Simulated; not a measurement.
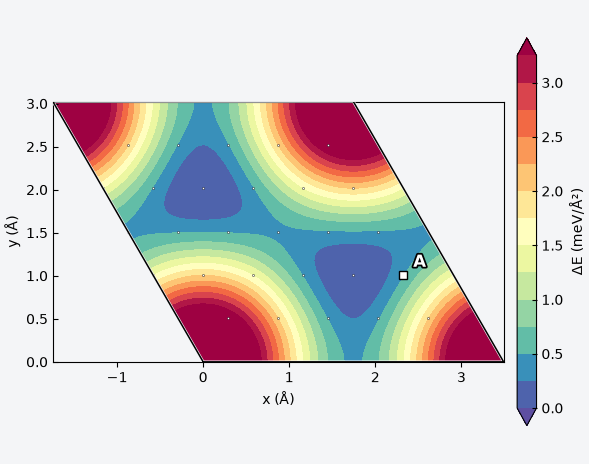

A bilayer of two ZrBr sheets, the upper one turned by 180 degrees about the normal (8 atoms in the cell). The upper layer of a bilayer is slid over the lower one; relaxed at each slide: nothing; the origin of the map has Br5 above Br4; the distance between the facing planes is held at 3.48 Å. Places are given modulo a cell vector. The map is drawn in real space over the plane of the slide. The scan uses a 6 × 6 grid; 7 points were computed and 29 follow by symmetry. Energies are in meV/Å², from the lowest grid point. At a held distance the lowest stacking need not be the one that binds best once the distance relaxes. These are results of DFT PBE+D3(BJ), scalar-relativistic, plane waves, PAW, not measurements. Settings: cutoff 420 eV, k-mesh 12×12×1, gaussian smearing 0.1 eV, no spin polarisation.

The picture shows filled contours, dots at the grid points, the outline of one cell of the plane, one colour for all values above the top of the scale, the point A. Between grid points the surface is interpolated.

Q: Which way does the force act at A, and how strong is it?

A: A, at (5/6, 2/6) of the cell vectors, is not a stationary point. The computed force is 0.019 eV/Å in the plane, pointing up and left in the picture (components −0.016 and 0.010 eV/Å, for the cell of 10.55 Å², or 1.8 meV/Å² for each Å).

Cost: the run behind this (8 atoms in its input) took 3.7 min (wall time) on one thread of Intel Xeon 6975P-C (Granite Rapids). The command was `dft run input.yaml --threads 1 --pin off --max-ram 3072MiB --backend cpu --events-out ev --progress --plain --runs-dir out`. The host was shared, and the program was a development build.
